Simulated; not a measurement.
A periodic structure is given below.

```
Cs H
1.0
     4.63558    0.00000    0.00000
     0.00000    4.63558    0.00000
     0.00000    0.00000    6.03124
Cs H
2 2
Direct
  0.00000 0.00000 0.00000
  0.50000 0.50000 0.50000
  0.00000 0.00000 0.50000
  0.50000 0.50000 0.00000
```

Interpret the file: composition, symmetry and coordination.

Answer. Formula: CsH. The lattice is body-centred tetragonal and the space group I4/mmm (No. 139). Counting shared atoms by their share gives 2 Cs, 2 H, or 4 atoms. The polyhedra are CsH6 octahedra; they share corners and edges. Each Cs atom is coordinated by six H in a distorted octahedral arrangement at 3.02 to 3.28 Å. Each H has six Cs in a distorted octahedral arrangement at 3.02 to 3.28 Å. The bonds build a three-dimensional framework.

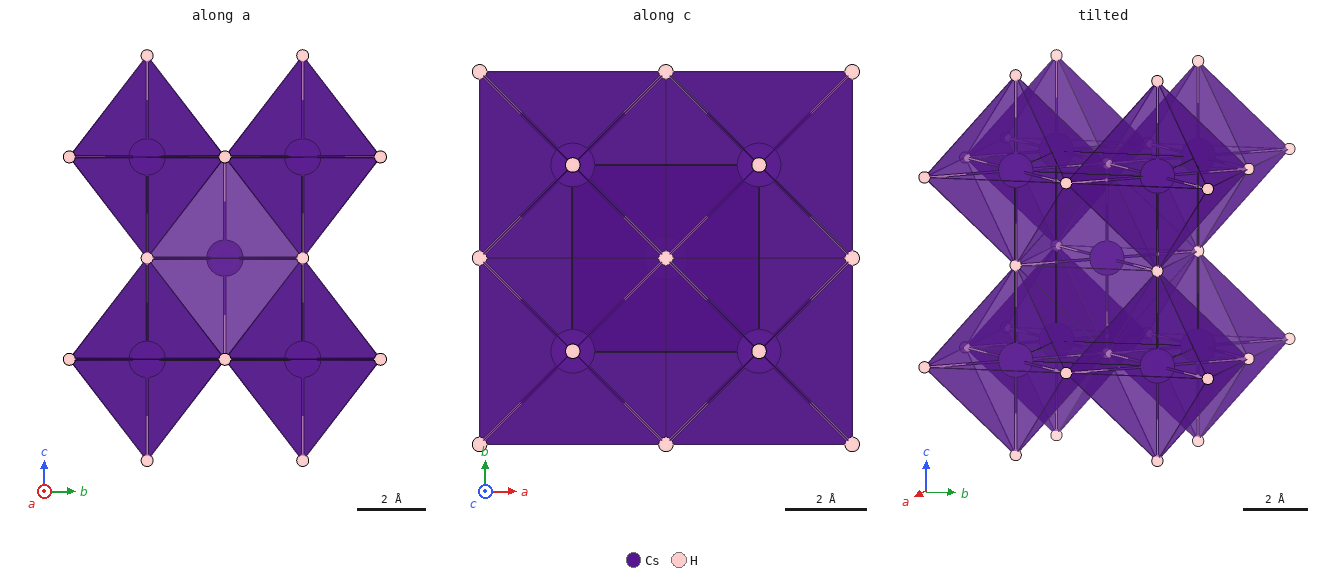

Shown here is a polyhedral view of the crystal, taken along the a axis, along the c axis and slightly off an axis. Lines trace the edges of the conventional unit cell. Some neighbours outside the box are added.

Starting structure: a structure as deposited in the Crystallography Open Database. The cell was then strained or its atoms displaced on purpose. It was run through an electronic-structure code as a DFT input.

A run of the LDA single point behind this (2 atoms in its input) took 3.1 s of wall time on one thread of Arm Neoverse V1, with a peak memory of 0.32 GiB. Command: `dft run input.yaml --threads 1 --pin off --max-ram 2560MiB --backend cpu --events-out ev --progress --plain --runs-dir out`. The host was shared, and the program was a development build.
